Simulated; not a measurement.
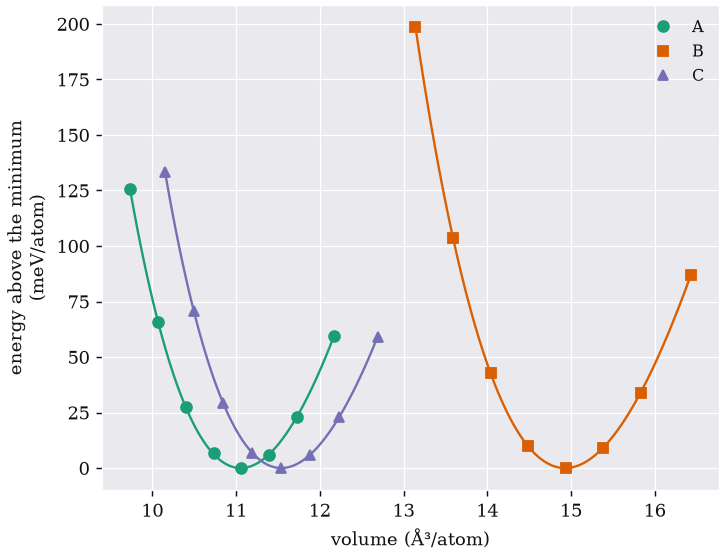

The figure shows the energy above the minimum against volume, with one curve for each compound, for FeCo₃, MnPt₃ and TiCo₃ (all in space group Pm-3m (No. 221)). The labels are replaced by letters.

Method: third-order Birch-Murnaghan fit to density functional energies at scaled volumes of the given relaxed cell, shape and atoms relaxed at each volume (as far as symmetry leaves them free); energies count from the fitted minimum; plane waves with PAW datasets, Γ-centred k mesh. Level: r2SCAN, collinear spin.

```json
{"setting": "wave cutoff", "value": "500 eV"}
{"setting": "k mesh", "value": "12×12×12"}
{"setting": "occupations", "value": "Gaussian"}
{"setting": "smearing width", "value": "0.1 eV"}
```

### Which letter stands for which compound?

A: FeCo3; B: MnPt3; C: TiCo3.

Note: state may not be the lowest.

Run times: 24 of the runs behind this took 94 s to 8.4 min of wall time each (median 2.9 min), on one thread of Intel Xeon Platinum 8259CL (Skylake/Cascade Lake) or Intel Xeon at 2.5 GHz (Skylake/Cascade Lake). Shared hosts; development build.
